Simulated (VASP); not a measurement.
**ZrTiN2: 7 runs along one coordinate**

System: ZrTiN2 (R-3m, 4 atoms in the cell).
Method: Kohn-Sham DFT of a periodic cell, PBE, VASP PAW PBE potentials, recommended, no spin polarisation (VASP 6.6.1).

The 7 runs differ only in the geometry, by an even scaling of the cell at fixed fractional positions. The structure derives from a Materials Project entry.

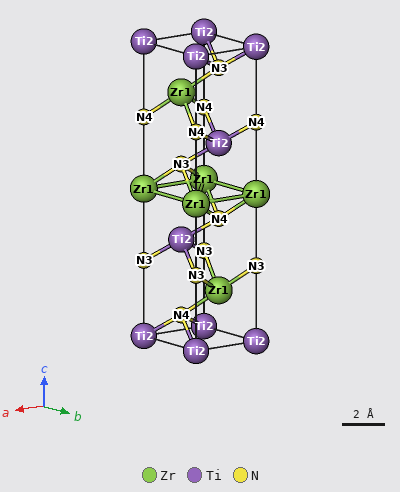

Figure 1. The structure of run 4 (ball-and-stick view of the cell 3 times as large as that of the calculation, set on its symmetry axes, seen at an oblique angle; atoms are numbered from 1 in the order of the input).

### INCAR of run 4
```
ALGO     = Normal         # electronic algorithm
EDIFF    = 1E-7           # SCF threshold, eV
ENCUT    = 520            # plane-wave cutoff, eV
GGA      = PE             # functional
ISIF     = 2              # what is computed and relaxed
ISMEAR   = -1             # smearing method
LASPH    = T              # aspherical terms in the spheres
LCHARG   = F              # write CHGCAR
LREAL    = F              # projectors in reciprocal space
LWAVE    = F              # write WAVECAR
NBANDS   = 25             # bands
NELM     = 80             # most SCF steps
PREC     = Accurate       # precision mode
SIGMA    = 0.05           # smearing width, eV
```

### KPOINTS of run 4
```
k-points
0
Gamma
  10 10 10
```

### POSCAR of run 4
```
ZrTiN2
1.0
    1.5739121241      0.9086985885      5.1181518042
   -1.5739121241      0.9086985885      5.1181518042
    0.0000000000     -1.8173971771      5.1181518042
Zr Ti N
1 1 2
Direct
    0.5000000000      0.5000000000      0.5000000000
    0.0000000000      0.0000000000      0.0000000000
    0.2563260000      0.2563260000      0.2563260000
    0.7436740000      0.7436740000      0.7436740000
```

Command:
```bash
cat potpaw_PBE.64/Zr_sv/POTCAR potpaw_PBE.64/Ti_sv/POTCAR potpaw_PBE.64/N/POTCAR > POTCAR
mpirun -np 1 vasp_std > vasp.out
```

Run 6 has the same physical settings and fractional positions; its lattice vectors (Å) are:
```
   1.594624    0.920657    5.185504
  -1.594624    0.920657    5.185504
   0.000000   -1.841313    5.185504
```

### Results, with one run withheld

```tsv
run	volume per atom (Å³)	free energy per atom, from the lowest run given (meV)	pressure (GPa)
1	10.321	24.74	15.09
2	10.541	8.36	8.61
3	10.760	0.39	2.79
4	10.980	0.00	−2.44
5	11.200	6.42	−7.15
6	11.419	?	?
7	11.639	36.99	−15.18
```

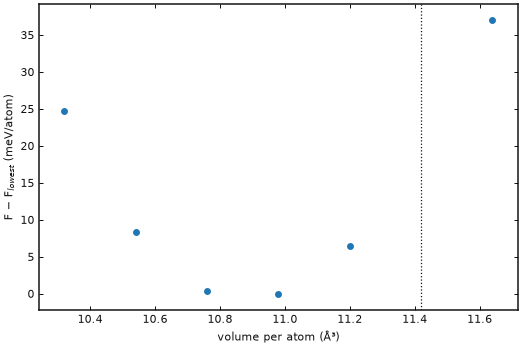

Figure 2. Free energy per atom of the runs given; the dotted line marks run 6.

Fit the runs given and predict run 6.

A cubic polynomial in V^(−2/3) (the Birch–Murnaghan form), fitted to the 6 runs given, misses them by at most 0.01 meV per atom. With x = V^(−2/3) − 0.20351 Å⁻², it reads F = −0.69986 − 127.83 x + 4.7453e+05 x² + 2.6027e+05 x³ (meV per atom). At run 6 it gives 18.91 meV per atom, and the run itself gives 18.95. The slope of the fit gives a pressure −dF/dV of −11.22 GPa there, and the run prints −11.38 GPa. The two needn't agree exactly: the fit is approximate, and the printed stress carries an error of its own. The fit has its minimum at 10.882 Å³ per atom, where V d²F/dV² gives 258 GPa. Cell shape and fractional positions are held, so this is the stiffness under even scaling; the relaxed bulk modulus wasn't computed.

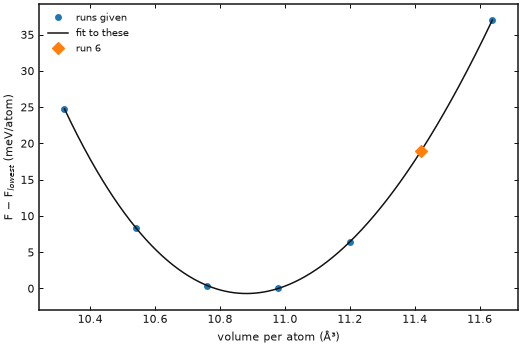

Figure 3. The fit and the withheld run.

### OSZICAR and lines of OUTCAR (run 6)
```
N       E                     dE             d eps       ncg     rms          rms(c)
DAV:   1     0.371748647092E+03    0.37175E+03   -0.17151E+04  5800   0.151E+03
DAV:   2    -0.113131285460E+02   -0.38306E+03   -0.36400E+03  6385   0.447E+02
DAV:   3    -0.469851475203E+02   -0.35672E+02   -0.34933E+02  8639   0.130E+02
DAV:   4    -0.488425319069E+02   -0.18574E+01   -0.18459E+01  8404   0.246E+01
DAV:   5    -0.488791888673E+02   -0.36657E-01   -0.36642E-01  8016   0.329E+00    0.273E+01
DAV:   6    -0.416543129948E+02    0.72249E+01   -0.64432E+01  7683   0.552E+01    0.146E+01
DAV:   7    -0.406067287678E+02    0.10476E+01   -0.28505E+01  8253   0.397E+01    0.969E+00
DAV:   8    -0.398516123168E+02    0.75512E+00   -0.38986E+00  7958   0.115E+01    0.565E+00
DAV:   9    -0.398295198674E+02    0.22092E-01   -0.13124E+00  8618   0.863E+00    0.273E+00
DAV:  10    -0.397468154858E+02    0.82704E-01   -0.64080E-01  7888   0.566E+00    0.581E-01
DAV:  11    -0.397485959493E+02   -0.17805E-02   -0.80403E-02  7885   0.163E+00    0.431E-01
DAV:  12    -0.397451801326E+02    0.34158E-02   -0.27007E-02  8173   0.950E-01    0.952E-02
DAV:  13    -0.397451176984E+02    0.62434E-04   -0.53621E-04  6352   0.188E-01    0.409E-02
DAV:  14    -0.397451212394E+02   -0.35409E-05   -0.72757E-05  8329   0.468E-02    0.183E-02
DAV:  15    -0.397451215635E+02   -0.32411E-06   -0.75875E-06  7330   0.175E-02    0.191E-03
DAV:  16    -0.397451214044E+02    0.15904E-06   -0.66289E-07  6548   0.510E-03    0.196E-03
DAV:  17    -0.397451213306E+02    0.73839E-07   -0.35638E-07  5000   0.421E-03
   1 F= -.39745121E+02 E0= -.39738792E+02  d E =-.126595E-01
[... from OUTCAR:]
  free energy    TOTEN  =       -39.74512133 eV
  energy without entropy =      -39.73246185  energy(sigma->0) =      -39.73879159
 E-fermi :  10.9385     XC(G=0): -12.4343     alpha+bet :-18.0782
  free  energy   TOTEN  =       -39.7451213306 eV
  energy  without entropy=      -39.7324618519  energy(sigma->0) =      -39.73879159
```

Wall-clock times with 4 atoms in the input: PBE single point, 4.9 min; PBE equation of state (6 runs), 4.7 to 6.1 min each. They ran on one MPI rank of Intel Xeon Platinum 8488C (Sapphire Rapids). Each time covers all that its run computed. The hosts were shared, so the times are rough.
